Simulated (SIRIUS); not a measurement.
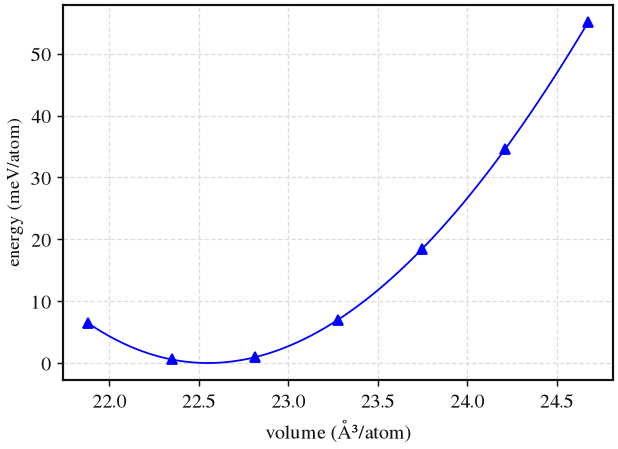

Plotted: energy against volume for Zr, space group P6_3/mmc (No. 194).

Cell as given: a = 3.232 Å, b = 3.232 Å, c = 5.147 Å, α = 90.00°, β = 90.00°, γ = 120.00°; 2 atoms.

How it was computed, with SIRIUS 7.12.0: all-electron LAPW DFT, no spin polarisation; energies at scaled volumes of the given cell, shape and fractions fixed, counted from the fit's minimum, third-order Birch-Murnaghan fit. Level: WC.

k mesh 9×9×5; occupations Fermi–Dirac; smearing width 0.05 eV; potentials all electron FP LAPW; program settings basis apw+lo standard, gk cutoff 3.46 1/bohr, pw cutoff 20 1/bohr.

Give the fitted equation-of-state parameters.

Answer. A third-order Birch–Murnaghan fit gives V0 = 22.55 Å³/atom, B0 = 99.9 GPa and B′ = 3.1.

Limits of the calculation: the atomic fractions, and in a volume scan the shape, are frozen while scaling, which makes layered, chain and framework solids too stiff.

Run time: the WC equation of state behind this (2 atoms in its input) took 8.8 min of wall time on one thread of Intel Xeon at 2.5 GHz (Skylake/Cascade Lake). The host was shared with other jobs.
